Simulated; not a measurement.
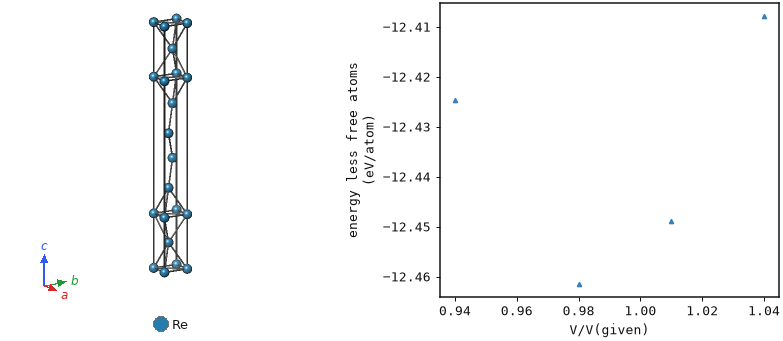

The plot gives the computed energy less free atoms against V/V(given) for Re, space group R-3m (No. 166). The conventional cell is drawn beside the plot.

Starting cell:
```yaml
crystal:
  lattice:
    - [1.38390, 0.79900, 6.69860]
    - [-1.38390, 0.79900, 6.69860]
    - [0.00000, -1.59800, 6.69860]
  atoms:
    - { symbol: Re, position: [0.00000, 0.00000, 0.00000] }
    - { symbol: Re, position: [0.22217, 0.22217, 0.22217] }
    - { symbol: Re, position: [0.77783, 0.77783, 0.77783] }
```

Computed with an electronic-structure code: periodic Kohn-Sham DFT of a crystal at fixed atoms, scaled to the stated factor times the given cell; pressure positive in compression, energy less spherical unpolarised free atoms. Level: PBEsol.

method all-electron LAPW; relativity scalar; k mesh 15×15×15; occupations Fermi–Dirac; smearing width 0.05 eV; basis error target 0.5 (meV/atom); nucleus Gaussian.

V(given) is 14.81 Å³/atom.

From this curve and the settings, what does the calculation give for the pressure at the same points?

The pressure falls from 19.3 GPa at V/V(given) 0.94 to −19.4 GPa at 1.04, and changes sign near 0.98.

| V/V(given) | pressure (GPa) |
| --- | --- |
| 0.94 | 19.3 |
| 0.98 | 1.2 |
| 1.01 | −9.9 |
| 1.04 | −19.4 |

Limits of the calculation: no spin-orbit coupling on heavy atoms; the atomic fractions, and in a volume scan the shape, are frozen while scaling, which makes layered, chain and framework solids too stiff.

Time and hardware: 4 timed runs behind this (inputs of 3 atoms) took 9.4 to 9.9 min of wall time each, on one thread of Arm Neoverse V1. Launch command: `dft run input.yaml --threads 1 --pin off --max-ram 6144MiB --backend cpu --events-out ev --progress --plain --runs-dir out`. The hosts were shared with other jobs. The program was a development build.
